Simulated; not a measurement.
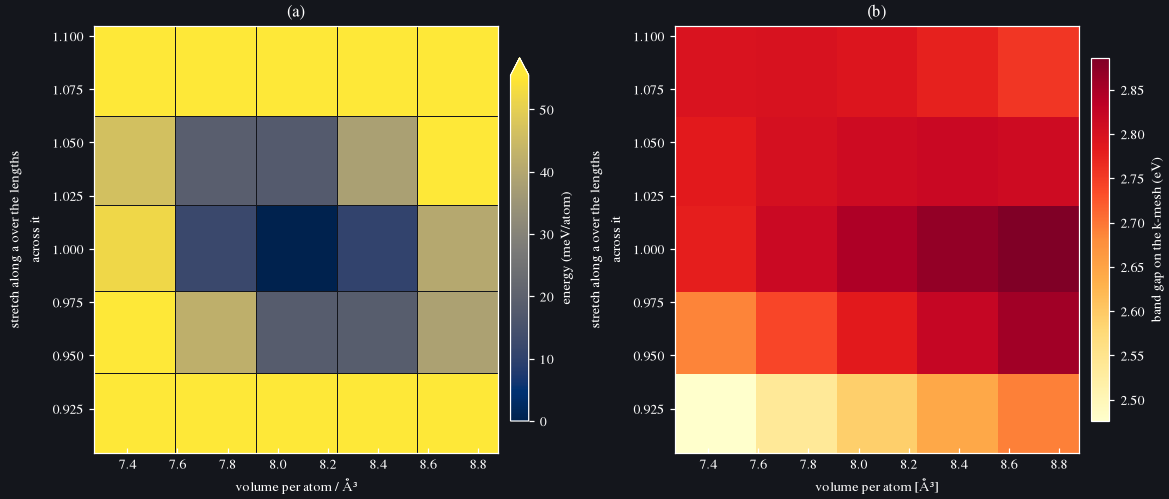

BN (Fmm2, No. 42; 2 atoms in the cell). The energy is mapped over volume and the cell's shape. The first coordinate is: volume per atom; the second: stretch along a over the lengths across it, relative to the relaxed cell. Relaxed at each point: the atoms inside the fixed cell. The grid has 5 × 5 points. Points are written as (first, second). Energies are in meV/atom, from the lowest grid point. Level of theory: DFT LDA+D3(BJ), scalar-relativistic, plane waves, PAW. Settings: cutoff 520 eV, k-mesh 12×12×12, gaussian smearing 0.05 eV, no spin polarisation.

Panel (a) is the energy and panel (b) the computed band gap on the k-mesh on the same grid.

In the figure: one coloured cell a grid point, one colour for all values above the top of the scale.

**How does the band gap on the k-mesh vary over the map, and what is it at the lowest grid point?**

It runs from 2.48 eV at (7.428 Å³, 0.923) to 2.89 eV at (8.719 Å³, 1.000). At the lowest grid point, (8.074 Å³, 1.000), it is 2.85 eV.

PAW datasets: the set soft_1.

Time and hardware: the run behind this (2 atoms in its input) needed 4.7 min of wall time on one thread of Intel Xeon 6975P-C (Granite Rapids). Command: `dft run input.yaml --threads 1 --pin off --max-ram 2048MiB --backend cpu --events-out ev --progress --plain --runs-dir out`. The host was shared, so the time is rough. The program was a development build.
